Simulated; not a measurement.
## Geometry relaxation, with input and output: HfO$_{2}$ (part 4 of 4)

HfO$_{2}$ (slab, 24 atoms in the cell); DFT PBE+D3(BJ), scalar-relativistic, plane waves, PAW, no spin polarisation; cutoff 420 eV, 3×3×1 k-mesh, Gaussian smearing of 0.05 eV. The structure derives from an entry of the Crystallography Open Database. The input holds or restrains some coordinates. It belongs to a series of runs on one base structure; here: clean slab, lower planes held.

Geometry of the input (Å; fractional positions):
```
5.1261  0.0000  0.0000
0.0000  5.2022  0.0000
0.0000  0.0000  25.7472
O  0.6348  0.2419  0.3107
O  0.5361  0.7581  0.3192
O  0.1832  0.3358  0.3471
Hf 0.8445  0.5424  0.3573
Hf 0.4119  0.0424  0.3743
O  0.0731  0.8358  0.3844
O  0.7203  0.2581  0.4123
O  0.6216  0.7419  0.4208
O  0.2687  0.1642  0.4487
Hf 0.9300  0.9576  0.4589
Hf 0.4973  0.4576  0.4759
O  0.1586  0.6642  0.4860
O  0.8057  0.2419  0.5140
O  0.7071  0.7581  0.5224
O  0.3542  0.3358  0.5503
Hf 0.0154  0.5424  0.5605
Hf 0.5828  0.0424  0.5775
O  0.2441  0.8358  0.5877
O  0.8912  0.2581  0.6156
O  0.7925  0.7419  0.6240
O  0.4396  0.1642  0.6519
Hf 0.1009  0.9576  0.6621
Hf 0.6683  0.4576  0.6791
O  0.3295  0.6642  0.6893
```

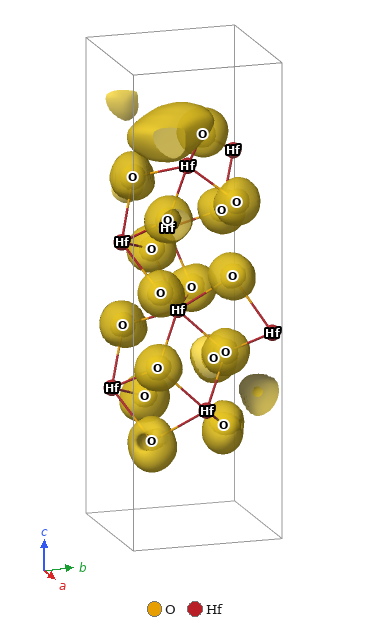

Fig. 1: Isosurface of the ELF at 0.75 (yellow), seen slightly off an axis. Core shells and regions of very low density are left out. Sticks mark near contacts. Values along some short contacts: Hf–O (1.95 Å): the ELF peaks at about 0.80 in the valence shell of O, 0.6 Å from its nucleus, and drops to about 0.20 between the two atoms; a polar contact without a shared pair, in a metal. Hf–O (2.02 Å): the ELF peaks at about 0.80 in the valence shell of O, 0.6 Å from its nucleus, and drops to about 0.20 between the two atoms (a polar contact without a shared pair, in a metal). The fields are those of the smooth PAW valence density.

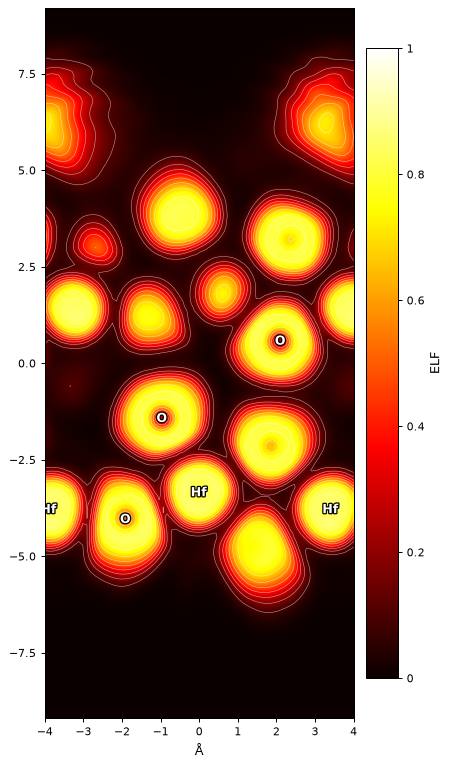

Fig. 2: ELF on the (110) plane of the calculation cell, a cut from vacuum to vacuum. Hf–O (2.05 Å): the ELF peaks at about 0.85 in the valence shell of O, 0.6 Å from its nucleus, and drops to about 0.20 between the two atoms; no shared pair; the contact is polar. Hf–O (2.15 Å): the ELF peaks at about 0.85 in the valence shell of O, 0.6 Å from its nucleus, and drops to about 0.15 between the two atoms; no shared pair; the contact is polar. The strong features right at Hf lie inside the PAW spheres (semicore, d or f shells) and say nothing about bonding.

A run of the PBE+D3(BJ) relaxation behind this (24 atoms in its input) needed 2.6 min of wall time on 8 threads of Intel Xeon Platinum 8259CL (Skylake/Cascade Lake), with a peak memory of 2.9 GiB. Launch command: `dft run input.yaml --threads 8 --pin off --max-ram 20480MiB --backend cpu --events-out ev --progress --plain --runs-dir out`. The host was shared, so the time is rough. The program was a development build.
